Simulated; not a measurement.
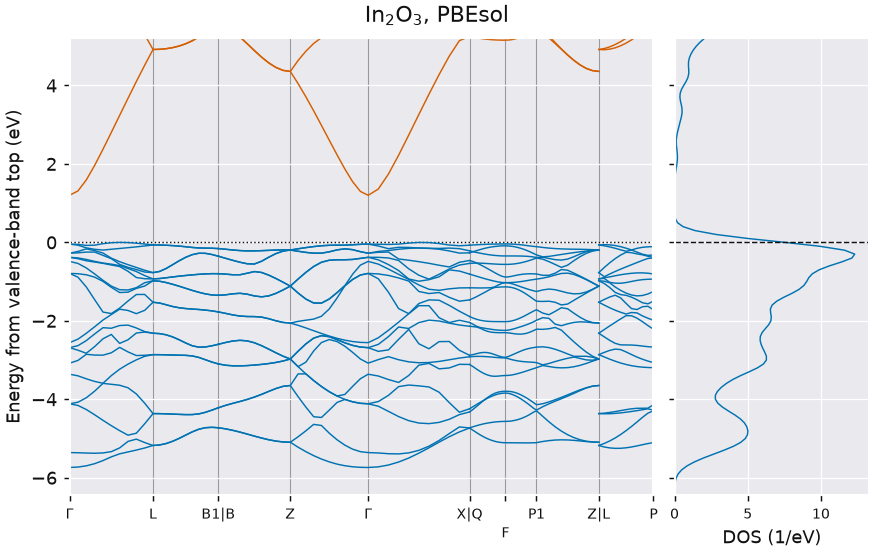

Band structure and density of states. Energies are counted from the top of the valence band. The DOS curve is built from the levels of the k mesh with Gaussians 0.55 eV wide, which also blur the band edges; ripples of that width can come from the mesh.

Structure: corundum-type In$_{2}$O$_{3}$, space group R-3c, 10 atoms in the primitive cell; a = 5.487 Å, c = 14.510 Å (hexagonal axes).

Level of theory: PBEsol, built-in PAW, no spin polarisation, no spin-orbit coupling, 6×6×6 k mesh, 420 eV cutoff, Fermi-Dirac smearing of 0.05 eV.

### Read off the fundamental gap and say whether it is direct.

The bands leave a gap. The gap along this path is 1.20 eV, from the valence-band top between Γ and L to the conduction-band bottom at Γ; the smallest direct gap, at Γ, is only slightly larger at 1.25 eV. At F the top valence band lies only 0.04 eV lower.

### Where is the tallest peak of the filled states in the window?

Within the window shown, the tallest peak of the filled states lies 0.3 eV under the valence-band top, at about 12 states per eV and cell.

The PAW data sets were made with another functional. LDA, GGA and most meta-GGA functionals understate gaps. The usual form of In2O3 is bixbyite. In reduced coordinates of the cell that was run, L is (0.5, 0, 0), B1 is (0.5, 0.238, −0.238), B is (0.762, 0.5, 0.238), Z is (0.5, 0.5, 0.5), X is (0.369, 0, −0.369), Q is (0.631, 0.369, 0), F is (0.5, 0.5, 0), P1 is (0.631, 0.631, 0.238) and P is (0.762, 0.369, 0.369).

Time and hardware: the PBEsol band structure behind this (10 atoms in its input) took 13 s of wall time on 4 threads of Arm Neoverse V2. Launch command: `dft run input.yaml --threads 4 --pin off --max-ram 11264MiB --backend cpu --events-out ev --progress --plain --runs-dir out`. The host was shared, so the time is rough. The program was a development build.
